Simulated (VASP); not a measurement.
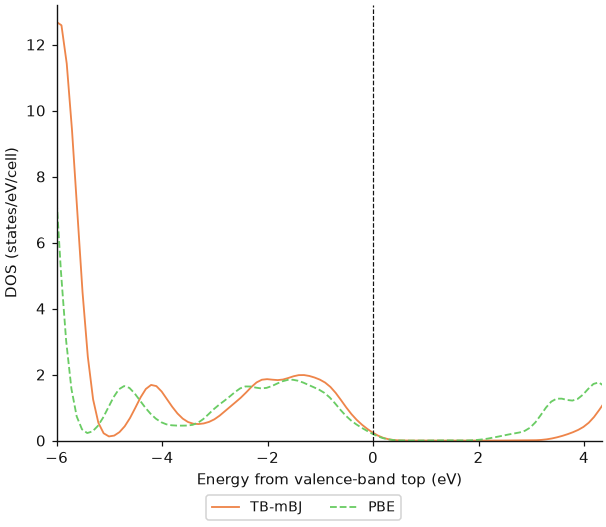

Total densities of states of zincblende ZnSe, space group F-43m (No. 216), 2 atoms in the primitive cell (cubic a = 5.641 Å), by two methods on the same cell. The DOS curves are built from the levels of the k mesh with Gaussians 0.55 eV wide, which also blur the band edges; ripples of that width can come from the mesh. Each is counted from its own valence-band top.

**What changes from one method to the other?**

TB-mBJ gives a gap of 2.82 eV and PBE gives a gap of 1.35 eV.

Settings. TB-mBJ: VASP PAW PBE potentials, release 64 (Zn, Se), no spin polarisation, no spin-orbit coupling, 8×8×8 k mesh, 520 eV cutoff, Gaussian smearing of 0.03 eV (VASP 6.6.1). PBE: VASP PAW PBE potentials, release 64 (Zn, Se), no spin polarisation, no spin-orbit coupling, 8×8×8 k mesh, 520 eV cutoff, Gaussian smearing of 0.03 eV (VASP 6.6.1).

Gaps are the smallest over all k points computed. Spin-orbit coupling is left out, which matters for Se. The cell was derived from a database entry in an earlier step, so it needn't be the measured one. LDA, GGA and most meta-GGA functionals understate gaps. TB-mBJ: the PAW data sets were made with another functional. TB-mBJ: this is a model potential built to give gaps, with no total energy.

Wall-clock times with 2 atoms in the input: PBE band structure, 42 s; TB-mBJ band structure, 95 s. They ran on one MPI rank of Intel Xeon 6975P-C (Granite Rapids). Launch command: `mpirun -np 1 vasp_std > vasp.out`. Each time covers all that its run computed. The hosts were shared with other jobs.
